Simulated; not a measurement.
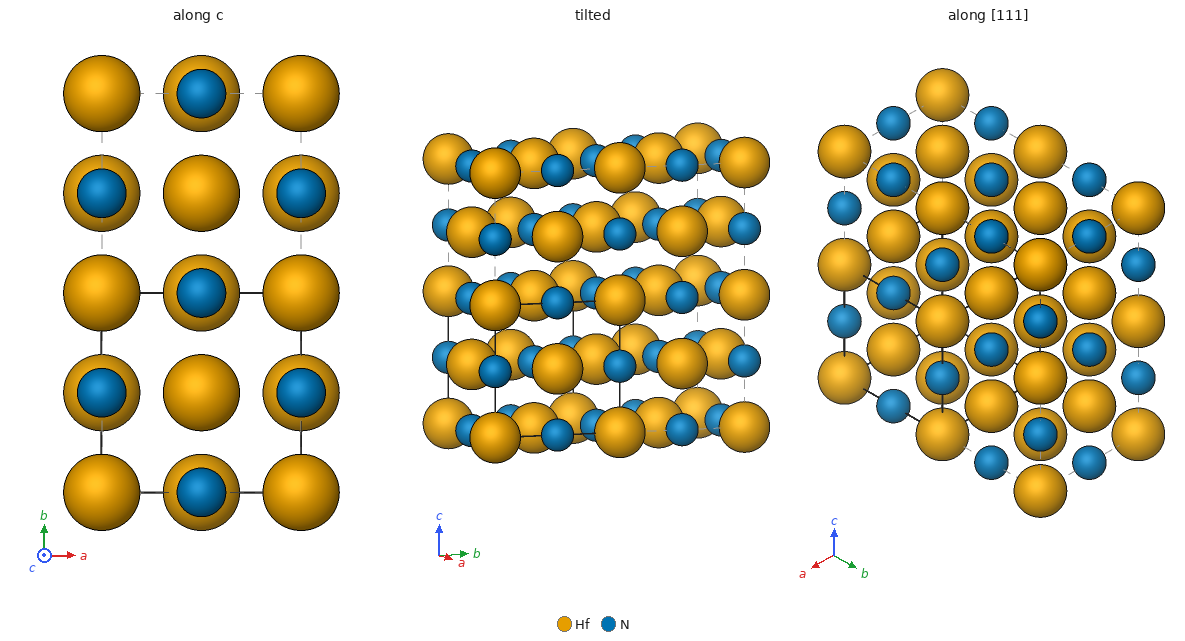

View along the c axis, slightly off an axis and along [111], drawn as a spheres-only model. The drawing covers 1×2×2 cells, and the solid lines enclose one conventional unit cell. Cell: a = 4.518 Å, b = 4.518 Å, c = 4.518 Å, α = 90.00°, β = 90.00°, γ = 90.00°.

Composition: HfN. It is face-centred cubic, space group Fm-3m (No. 225). This arrangement goes by the name rock salt (NaCl type). Counting shared atoms by their share gives 4 Hf, 4 N, or 8 atoms.

The initial geometry was a structure as deposited in the Crystallography Open Database. Earlier steps of the study may have refined or changed the cell and positions. The program was used for an electronic-structure calculation on it.

At this level of theory the cell isn't at rest (compressed, at 6 GPa), so its distances can differ from those at equilibrium, the more so the softer the solid.

Run time: the PBE single point behind this (16 atoms in its input) took 1.1 s of wall time on 4 threads of Intel Xeon Platinum 8488C (Sapphire Rapids), with a peak memory of 0.63 GiB. The host was shared with other jobs. The program was a development build.
